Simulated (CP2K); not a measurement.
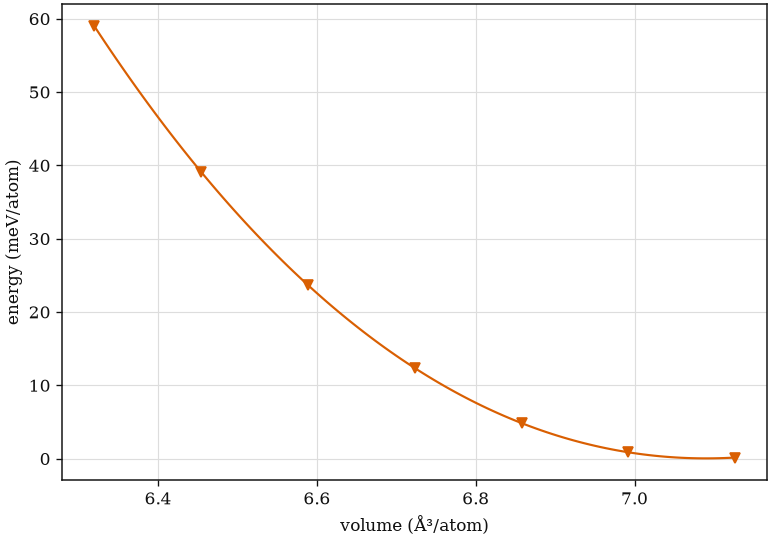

Plotted: energy against volume for N, space group P6_3/mmc (No. 194).

Starting cell:
```xyz
2
Lattice="2.5195 0.0000 0.0000 -1.2597 2.1819 0.0000 0.0000 0.0000 2.4460" Properties=species:S:1:pos:R:3 pbc="T T T"
N     0.0000    1.4546    1.8345
N     1.2597    0.7273    0.6115
```

Method: DFT in Gaussian orbitals with a plane-wave density, no spin polarisation; energies at scaled volumes of the given cell, shape and fractions fixed, counted from the fit's minimum, third-order Birch-Murnaghan fit (CP2K 2026.2). Level: PBE.

```tsv
setting	value
k mesh	12×12×11
occupations	Fermi–Dirac
smearing width	0.05 eV
potentials	GTH PBE with UZH TZVP basis
density cutoff	6123 eV
program settings	ngrids 4, basis sets N TZVP-MOLOPT-PBE-GTH-q5, cutoff ry 450 Ry, rel cutoff ry 60 Ry
```

From this curve and the settings, what does the calculation give for the pressure at the same points?

The pressure falls from 26.56 GPa at volume 6.3198 Å³/atom to −0.94 GPa at 7.1266 Å³/atom, and changes sign near 7.09 Å³/atom.

```csv
volume (Å³/atom),pressure (GPa)
6.3198,26.56
6.4543,20.95
6.5888,15.80
6.7232,11.10
6.8577,6.77
6.9921,2.77
7.1266,-0.94
```

Note: the atomic fractions, and in a volume scan the shape, are frozen while scaling, which makes layered, chain and framework solids too stiff.

The PBE equation of state behind this (2 atoms in its input) took 2.6 min of wall time on one thread of Arm Neoverse V2. The host was shared with other jobs, which can slow a run.
